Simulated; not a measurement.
ZrN: single-point calculation

The run: single-point calculation of ZrN (slab, 8 atoms in the cell). Method and program: DFT PBEsol, scalar-relativistic, plane waves, PAW, no spin polarisation.

The structure derives from an entry of the Crystallography Open Database. It belongs to a series of runs on one base structure; here: the substrate alone at its places in the stack. Figures and captions count atoms from 1; the log counts them from 0 in places.

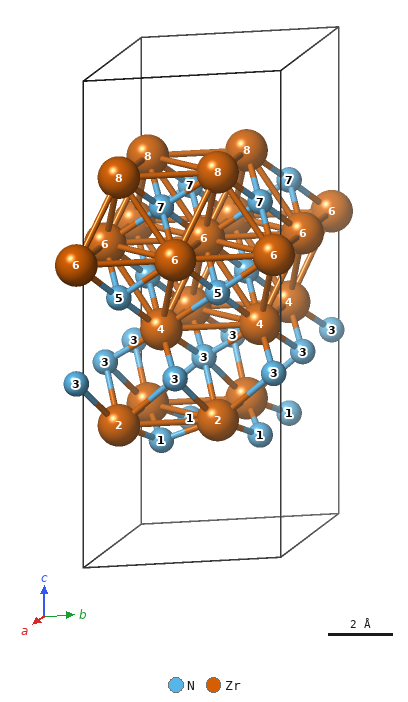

Fig. 1: The structure as given in the input (ball-and-stick view of the 2 × 2 repeat of the cell, with the vacuum cut short, seen slightly off an axis; atoms are numbered from 1 in the order of the input). An atom can appear more than once, as a periodic image.

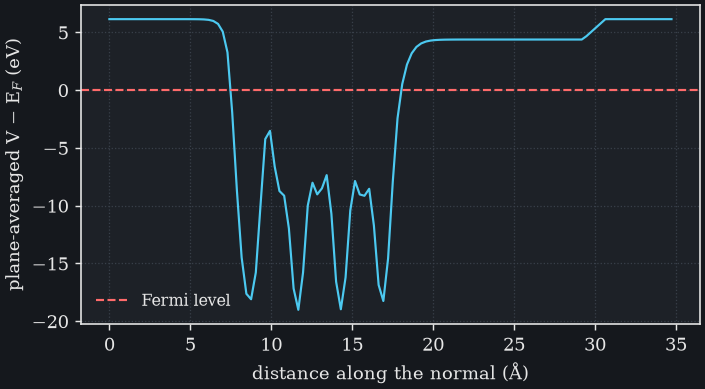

Fig. 2: Plane average of the electrostatic potential energy of an electron across the cell, from the Fermi level. The vacuum level lies 4.39 eV above the Fermi level on the upper side and 6.15 eV on the lower.

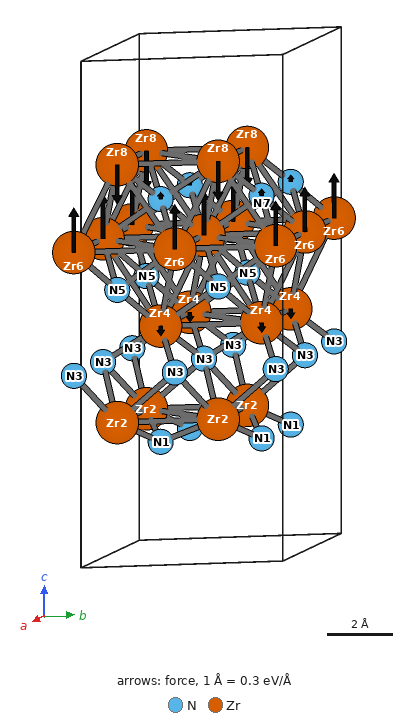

Fig. 3: Forces on the atoms as black arrows (ball-and-stick view of the 2 × 2 repeat of the cell, with the vacuum cut short, seen slightly off an axis; atoms are numbered from 1 in the order of the input); the smallest are left out. The largest act on Zr6 (0.43 eV/Å); Zr8 (0.38 eV/Å). The geometry is not a stationary point of this energy.

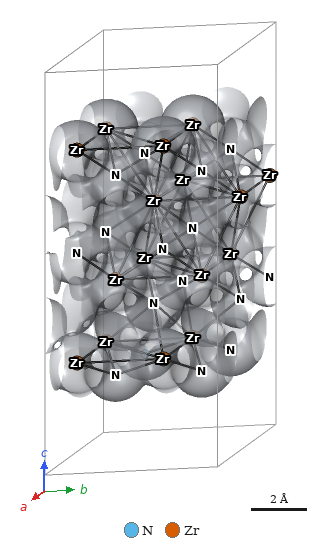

Fig. 4: Isosurface of the valence pseudo-density at 0.3 e/Å³ (grey), seen slightly off an axis. Sticks mark near contacts. At this value the density is joined into sheets; it holds about 85 % of the electrons treated as valence (semicore included). It is pinched off along the Zr–Zr (3.17 Å) contacts. On the grid the lowest density along these lines, outside the cores, is 0.86 e/Å³ (Zr–N, 2.02 Å), 0.19 e/Å³ (Zr–Zr, 3.17 Å), 0.55 e/Å³ (Zr–N, 2.21 Å) and 0.47 e/Å³ (Zr–N, 2.27 Å). The plotted fields are those of the smooth pseudo-waves, so they aren't physical inside the PAW spheres.

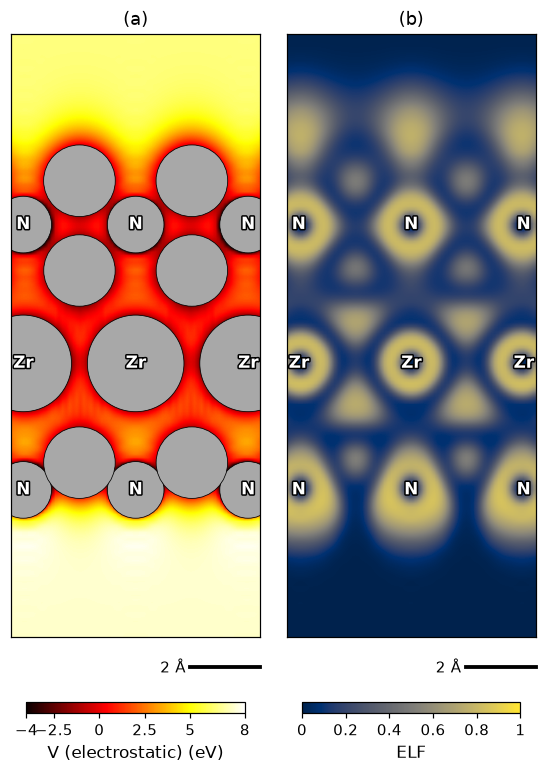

Fig. 5: (a) electrostatic potential (local pseudopotential plus Hartree) felt by an electron; (b) ELF on the (11̄0) plane of the calculation cell, a cut from vacuum to vacuum. Grey discs, where drawn, cover atomic cores. The section cuts through N and Zr sites. Zr–Zr (3.22 Å): the ELF is about 0.15 at the midpoint; no localised pair between them. The strong features right at Zr lie inside the PAW spheres (semicore, d or f shells) and say nothing about bonding.

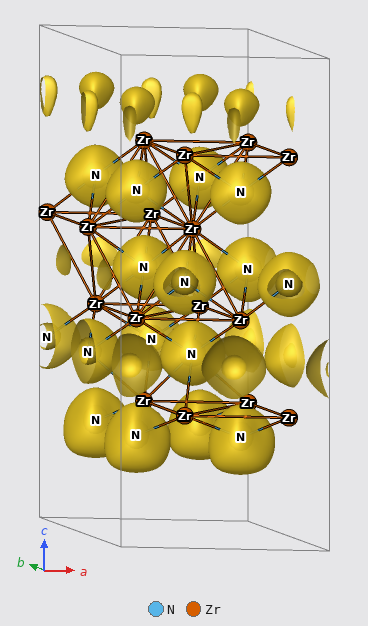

Fig. 6: Isosurface of the electron localisation function at 0.65 (yellow), seen slightly off an axis. Only the valence region is drawn (cores and ρ < 0.01 e/Å³ removed). Sticks mark near contacts. Profiles from the grid: Zr–N (2.02 Å): the ELF peaks at about 0.80 in the valence shell of N, 0.6 Å from its nucleus, and drops to about 0.30 between the two atoms; no shared pair; the contact is polar. Zr–Zr (3.17 Å): the ELF is about 0.15 at the midpoint; no localised pair between them.

The input and output of the run follow.

Input file:
```yaml
crystal:
  lattice:
    - [3.2188796041, 0.0, 0.0]
    - [-1.6094398021, 2.7876315089, 0.0]
    - [0.0, 0.0, 35.0138262222]
  atoms:
    - { symbol: "N", position: [0.3880693625, 0.6119306375, 0.2286362934] }
    - { symbol: Zr, position: [0.7214023224, 0.2785976776, 0.2509283798] }
    - { symbol: "N", position: [0.0548937301, -0.0548937301, 0.29781711] }
    - { symbol: Zr, position: [0.38839523, 0.61160477, 0.3320765342] }
    - { symbol: "N", position: [0.7217246495, 0.2782753505, 0.3695097116] }
    - { symbol: Zr, position: [0.0550163847, -0.0550163847, 0.4080277035] }
    - { symbol: "N", position: [0.3883806561, 0.6116193439, 0.4455872393] }
    - { symbol: Zr, position: [0.7217534525, 0.2782465475, 0.4814056408] }
basis:
  ecutwfc: 420
kpoints:
  mp_grid: { grid: [12, 12, 1] }
hamiltonian:
  xc: pbesol
scf:
  occupations: { method: gaussian, width: 0.1 }
output:
  forces: true
  stress: true
  eigenvalues: true
  write_density: true
  write_potential: true
  elf: true
  volumetric_format: npy
efield:
  axis: 3
  dipole_correction: true
  ramp_width: 0.04
```

Launched with:
```bash
dft run input.yaml --threads 4 --pin off --max-ram 10240MiB --backend cpu --events-out ev --progress --plain --runs-dir out
```

What the program printed:
```
Engine: dft, x86_64-unknown-linux-gnu
Pseudopotentials: kind: paw
Pseudopotential: N, paw, valence charge 5, recommended cutoff 420 eV (normal), N.paw
Pseudopotential: Zr, paw, valence charge 12, recommended cutoff 420 eV (normal), Zr.paw
Functional definition: PBEsol
  exchange = pbesol_x
  correlation = pbesol_c
Crystal: 8 atoms, lattice volume = 314.181 Å³
Basis set: ecut = 420 eV, 6261 PW (Γ), exchange–correlation on 48×48×480 points (8 copies of the dense FFT grid, shifted against one another)
Bands: 42, of which v1, the nominal top of the filled ones, is band 34 counted from 1 (33 counted from 0)
Symmetry: 2 space group operations
Space group: Cm (ITA 8), of the structure as read, at distance tolerance 6.8e-5 Å
k-points: 43 of 144 (time reversal used)
Non-local potential: N, projectors of the file, l = 0: 2, l = 1: 2, l = 2: 1
Non-local potential: Zr, projectors of the file, l = 0: 3, l = 1: 2, l = 2: 2, l = 3: 2
PAW form: soft (Blöchl's): semilocal exchange-correlation on the pseudo side does not see the compensation charge
PAW frozen core: N, regenerated for the run's functional, and the local potential with it (the file was generated under x = pbe(κ = 0.804, μ = 0.2195149727645171), c = pbe(β = 0.06672455060314922))
PAW frozen core: Zr, regenerated for the run's functional, and the local potential with it (the file was generated under x = pbe(κ = 0.804, μ = 0.2195149727645171), c = pbe(β = 0.06672455060314922))
PAW one-centre angular grid: N, 110 points (default); XC on 64 Gauss nodes
PAW one-centre angular grid: Zr, 590 points (default); XC on 64 Gauss nodes
Initial density: superposition of atomic densities (neutral atoms: chi_scale 0, normalization atom), corrected by the library's trained network
Initial wavefunctions: pseudopotential atomic-orbital guess
Functional: x = pbesol(κ = 0.804, μ = 0.12345679012345678), c = pbesol(β = 0.046)
SCF iter   1: F=—  HF=-18040.285568 eV  |F-HF|=—  |Δ(HF+E_count)|=         —  Δρ=6.23e-3  dr2=3.30e-1  ethr=1.77e-3  p=0.069 e·Å  D=3.96e-2 V/Å  ΔV_dip=-1.39 eV  dr2_dipole=2.80e-3  V_vac-E_F(+/−)=4.98/6.37 eV  ⟨swp⟩=7.1  Hψ=8588  notcnv=0
efield: sawtooth ramp at fractional position 0.8350 (placed from the atoms, in the widest stretch of the axis that holds none; the zero of the levels goes with the place), width 0.0400; the density the first Hamiltonian is built on has a dipole p = 0.069 e·Å; the dipole correction subtracts the counter field D = 3.96e-2 V/Å, which shifts the + side's vacuum level by -1.39 eV against the − side's; the planar-averaged density in the ramp window peaks in size at 1.5e-6 e/Å³
preconditioner: auto → LDOS  [metal: Δε(μ)=0.080 eV  Ē_g=8.237 eV  σ=0.100 eV  W_gap=0.42  n_scr=22 (ndim 8)  ℏωp=12.6 eV  f_vac=0.639  D(μ)=4.45/eV (n_scr^D=16)  β→1.0]
SCF iter   2: F=—  HF=-18040.270405 eV  |F-HF|=—  |Δ(HF+E_count)|=   1.52e-2  Δρ=5.54e-3  dr2=1.78e-1  ethr=4.85e-4  p=0.088 e·Å  D=5.04e-2 V/Å  ΔV_dip=-1.77 eV  dr2_dipole=1.56e-2  V_vac-E_F(+/−)=4.44/6.21 eV  ⟨swp⟩=2.4  Hψ=3186  notcnv=0  defer=104
SCF iter   3: F=—  HF=-18040.248618 eV  |F-HF|=—  |Δ(HF+E_count)|=   2.18e-2  Δρ=2.04e-3  dr2=2.84e-2  ethr=2.61e-4  p=0.085 e·Å  D=4.92e-2 V/Å  ΔV_dip=-1.72 eV  dr2_dipole=3.56e-3  V_vac-E_F(+/−)=4.51/6.23 eV  ⟨swp⟩=2.1  Hψ=2778  notcnv=0  defer=104
SCF iter   4: F=—  HF=-18040.244961 eV  |F-HF|=—  |Δ(HF+E_count)|=   3.66e-3  Δρ=4.64e-4  dr2=7.16e-3  ethr=4.17e-5  p=0.085 e·Å  D=4.91e-2 V/Å  ΔV_dip=-1.72 eV  dr2_dipole=1.24e-3  V_vac-E_F(+/−)=4.47/6.19 eV  ⟨swp⟩=2.9  Hψ=2644  notcnv=0  defer=104
SCF iter   5: F=—  HF=-18040.244752 eV  |F-HF|=—  |Δ(HF+E_count)|=   2.09e-4  Δρ=1.87e-4  dr2=1.06e-3  ethr=1.05e-5  p=0.087 e·Å  D=5.00e-2 V/Å  ΔV_dip=-1.75 eV  dr2_dipole=2.64e-4  V_vac-E_F(+/−)=4.41/6.17 eV  ⟨swp⟩=1.9  Hψ=1987  notcnv=0  defer=104
SCF iter   6: F=—  HF=-18040.244748 eV  |F-HF|=—  |Δ(HF+E_count)|=   3.50e-6  Δρ=9.12e-5  dr2=3.87e-5  ethr=1.55e-6  p=0.087 e·Å  D=5.03e-2 V/Å  ΔV_dip=-1.76 eV  dr2_dipole=5.52e-6  V_vac-E_F(+/−)=4.39/6.15 eV  ⟨swp⟩=2.0  Hψ=2043  notcnv=0  defer=104
SCF iter   7: F=—  HF=-18040.244634 eV  |F-HF|=—  |Δ(HF+E_count)|=   1.14e-4  Δρ=3.23e-5  dr2=4.78e-6  ethr=5.68e-8  p=0.087 e·Å  D=5.03e-2 V/Å  ΔV_dip=-1.76 eV  dr2_dipole=3.65e-8  V_vac-E_F(+/−)=4.39/6.15 eV  ⟨swp⟩=2.3  Hψ=3187  notcnv=0  defer=100
SCF iter   8: F=—  HF=-18040.244635 eV  |F-HF|=—  |Δ(HF+E_count)|=   2.73e-7  Δρ=5.94e-6  dr2=4.61e-7  ethr=7.03e-9  p=0.087 e·Å  D=5.03e-2 V/Å  ΔV_dip=-1.76 eV  dr2_dipole=1.66e-8  V_vac-E_F(+/−)=4.39/6.15 eV  ⟨swp⟩=2.7  Hψ=3483  notcnv=0  defer=100
SCF iter   9: F=-18040.244635 eV  HF=-18040.244635 eV  |F-HF|=4.73e-8  |Δ(HF+E_count)|=   1.36e-7  Δρ=2.58e-6  dr2=6.00e-8  ethr=1.47e-10  p=0.087 e·Å  D=5.03e-2 V/Å  ΔV_dip=-1.76 eV  dr2_dipole=1.37e-10  V_vac-E_F(+/−)=4.39/6.15 eV  ⟨swp⟩=21.2  Hψ=17233  notcnv=0
SCF 1 converged in 9 iterations: F = -18040.244635 eV  dr2 = 6.00e-8
  greatest PAW one-centre occupation: 0.996 electrons in one spin orbital (limit 2), on the Zr atom at site 7 (counted from 0), in its partial waves of l = 0
WARN: The output density's exchange-correlation potential varies sharply where the density is thin. Do not read a vacuum level from v_tot or v_xc, or from such a field of the output density. On a cell that repeats whose density bears no net charge and no dipole along the vacuum's axis use v_es (v_loc + v_h of the components); under efield.dipole_correction with no amplitude use v_es + v_field, which holds any external_charges[].barrier, or the levels of the report's work_function block, which leave it out; under a non-zero efield.amplitude the vacuum is tilted and has no level; on a cell that repeats and bears such a dipole with no correction it is tilted too, and efield.dipole_correction with no amplitude gives each side of its ramp a level where efield: is served; in a cell that repeats whose density bears a net charge (total_charge, or a fill off its count) it is curved and has none; of a slab under crystal.periodic whose density bears no net charge use v_es, which has a level on each side, short of where the two are joined; of another it falls or rises all the way out and has none; of a slab beside external_charges read slab_vacuum_level instead, which it has where they leave it neutral. The grid or the basis barely resolves most such structure, and the values can differ between equally converged runs; as a rule a tighter scf.convergence.dr2_threshold does not remove it. Where the density itself ripples (under the LDA too) a higher basis.ecutwfc lessens it. The files hold the spikes' plane waves up to the density's cutoff. Files: v_tot_of_output_density and the like, and their columns of v_z.tsv (output.write_potential); v_xc_of_output_density and the like, and their columns of v_comp_z.tsv (output.write_potential_components). Measured: with its Gaussian average of σ = 0.25 Å subtracted twice, the exchange-correlation potential is over 0.1 eV at 58 of the grid points where the equally averaged density (valence and model cores) is under 1e-3 e/Å³, and 0.191 eV at the most among them, at an averaged density of 1.3e-8 e/Å³. The input density's (outcome.potential() and, of a run that writes arrays, v_tot and v_xc) is over 0.1 eV, so measured, at 60 points of its own thin density, 0.136 eV at the most. See output.write_potential in the manual, Limitations
SCF converged after 9 iterations
Free energy (F): -18040.244635 eV
Harris-Foulkes:  -18040.244635 eV  (|F-HF|=4.73e-8)
Internal energy: -18040.222484 eV  (E = F + TS)
E sigma→0 (E₀):  -18040.233559 eV
Entropy (-TS):   -0.022151 eV (-2.769 meV/atom)
Fermi energy:    1.627563 eV
Dipole field:    D = 0.050361 V/Å  (p = 0.087440 e·Å, saw-weighted, corrected)
Work function:   Φ+ = 4.3887 eV   Φ− = 6.1520 eV
Levels:          The Fermi level and band energies are counted from a zero that moves with the ramp; work functions are not
--- Per-component energies (eV) ---
  E_band       = -1157.273749
  E_kinetic    = 1867.919469
  E_local      = -135993.920297  (includes V_loc(G=0)·N_el)
  E_nonlocal   = 501.648137
  E_hartree    = 66970.939072
  E_xc         = -887.487007
  E_vxc        = -1075.380288  (∫ρ·V_xc dr)
  E_paw        = -12087.401395  (= ΣΔE_a)
  E_vpaw       = -399.030018  (= ΣTr[D̂ρ^β])
  E_aug_tail   = 0.000457  (compensation charges beyond the density's cutoff)
  E_efield     = 0.002202  (sawtooth field / dipole correction)
  E_vefield    = -0.411009  (∫n·V_field dr)
  E_ewald      = 61587.301602
  E_core_change = 0.775277  (= ΣΔE_core)
  E_smearing   = -0.022151  (= −TS)
  E_closure    = -0.000000  (closes the sum)
  Σ components = -18040.244635   (vs F -18040.244635, Δ=0.00e0)
--- Forces (eV/Å), atoms counted from 1 ---
  atom   1  N      0.00132348    -0.00076411     0.00399978
  atom   2  Zr     0.00040159    -0.00023186    -0.01750402
  atom   3  N      0.00266743    -0.00154004     0.00459784
  atom   4  Zr    -0.00326836     0.00188699    -0.09834792
  atom   5  N     -0.00156905     0.00090589    -0.01106818
  atom   6  Zr     0.00124574    -0.00071923     0.42722672
  atom   7  N     -0.00097030     0.00056020     0.06910447
  atom   8  Zr     0.00017069    -0.00009855    -0.37784984
  max |Σ_I F_I| component: 1.59e-4 eV/Å
--- Stress (GPa, compression-positive) ---
        1.278496       0.000794      -0.005532
        0.000794       1.279413       0.003194
       -0.005532       0.003194      -0.281015
  P = ⅓ Tr σ = 0.7590 GPa (7.590 kbar)
--- Band table (eV; the first three rows and the last of 43) ---
  k-point 0: bands = ["-47.8550", "-47.6860", "-47.4591", "-46.5852", "-26.5087", "-26.0518", "-25.6021", "-25.6021", "-25.4904", "-25.4419", "-25.4419", "-25.1346", "-25.1345", "-24.8763", "-24.3675", "-24.3674", "-14.3656", "-13.4559", "-12.6064", "-11.2195", "-5.5810", "-4.0439", "-3.8889", "-3.8884", "-2.9973", "-2.9963", "-2.2632", "-2.1156", "-2.1156", "-1.0684", "-0.7841", "-0.7838", "0.6299", "1.5166", "1.6978", "1.6986", "2.5362", "2.8337", "2.8343", "3.6650", "3.9286", "3.9287"]
  k-point 1: bands = ["-47.8475", "-47.6789", "-47.4532", "-46.5776", "-26.4833", "-26.0488", "-25.6756", "-25.6175", "-25.5294", "-25.4565", "-25.4551", "-25.1892", "-25.1455", "-24.8662", "-24.4453", "-24.3830", "-14.2567", "-13.4159", "-12.6326", "-11.1997", "-5.4557", "-4.2232", "-3.8318", "-3.6570", "-3.2072", "-2.9649", "-2.3753", "-2.1083", "-2.0796", "-1.3129", "-0.8783", "-0.6905", "0.6386", "1.2614", "1.7585", "1.8530", "2.4801", "3.0034", "3.0195", "3.5737", "3.8335", "3.9958"]
  k-point 2: bands = ["-47.8269", "-47.6596", "-47.4372", "-46.5566", "-26.4134", "-26.0598", "-25.8571", "-25.6634", "-25.6591", "-25.4908", "-25.4653", "-25.3292", "-25.1755", "-24.8482", "-24.6425", "-24.4250", "-13.9773", "-13.3442", "-12.7042", "-11.1207", "-5.1285", "-4.3298", "-3.7231", "-3.7066", "-3.3393", "-2.9109", "-2.6740", "-2.3577", "-2.0112", "-1.5085", "-0.9784", "-0.5558", "0.5328", "0.8102", "1.8655", "2.3099", "2.5202", "3.0277", "3.2891", "3.7398", "3.9992", "4.2374"]
  k-point 42: bands = ["-47.7414", "-47.5794", "-47.3710", "-46.4696", "-26.6373", "-26.4311", "-26.1064", "-25.9053", "-25.8245", "-25.7047", "-25.6345", "-25.5034", "-25.4424", "-25.2972", "-24.6878", "-24.5925", "-13.9077", "-13.1544", "-12.3510", "-10.6140", "-5.7010", "-4.4320", "-3.9258", "-3.8462", "-3.3257", "-3.2284", "-2.8734", "-2.4360", "-2.0576", "-1.7666", "-0.6148", "-0.2276", "0.2363", "1.4113", "1.9708", "3.3408", "3.9980", "4.9168", "4.9395", "5.1285", "5.1803", "5.6443"]
```

Summary:

```tsv
quantity	value
outcome	converged
electrons treated	68
free energy	−18040.2446 eV
work function, top face	4.39 eV
work function, bottom face	6.15 eV
Fermi energy	1.628 eV
gap on the k-point mesh	none (metallic)
work function (upper face)	4.39 eV
largest force (length of the vector)	0.427 eV/Å
hardware	4 threads of Intel Xeon (Sapphire Rapids), 32 GiB of memory available, shared host
wall time	13 s (CPU time 52 s)
peak memory	0.94 GiB
```

Notes:

Warnings of the run: the exchange-correlation potential is rough where the density is thin.
